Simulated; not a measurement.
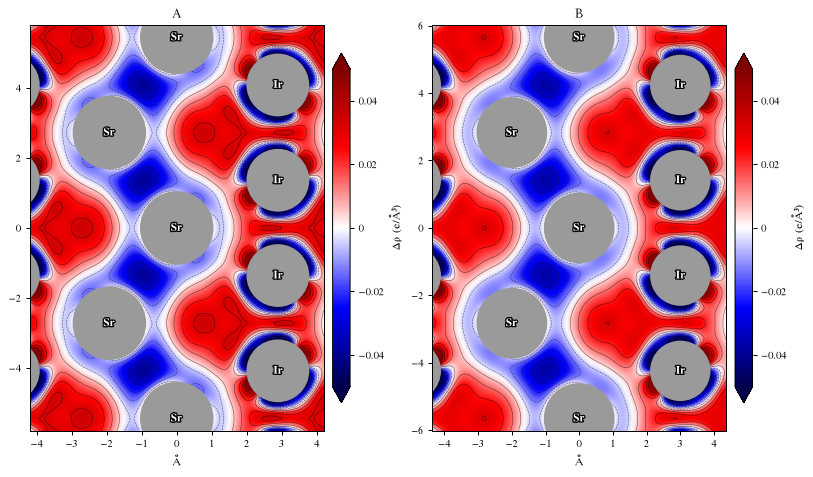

SrIr$_{2}$: deformation density on the (110) plane of the conventional cell at two volumes, with the same fractional coordinates and one colour scale. Grey discs cover the cores.

Space group Fd-3m.

Theory: DFT PBE, scalar-relativistic, plane waves, PAW.

Question: How do the two volumes compare, and how does the bonding charge respond?

Answer: B is the larger cell: B has 112 % of the volume of A.
- From A to B, Ir–Ir goes from 2.72 to 2.83 Å, and Δρ at its midpoint from +0.034 to +0.031 e/Å³.
- From A to B, Ir–Sr goes from 3.19 to 3.32 Å, and Δρ at its midpoint stays at about zero.
- The pressure is 3 GPa in A and −11 GPa in B.
- The rearranged charge is 0.20 e an atom in A and 0.20 e in B.

Run times: of two timed runs behind this (inputs of 6 atoms), the shorter needed 20 s of wall time and the longer 22 s, on 2 threads of Arm Neoverse V1. The hosts were shared, and the program was a development build.
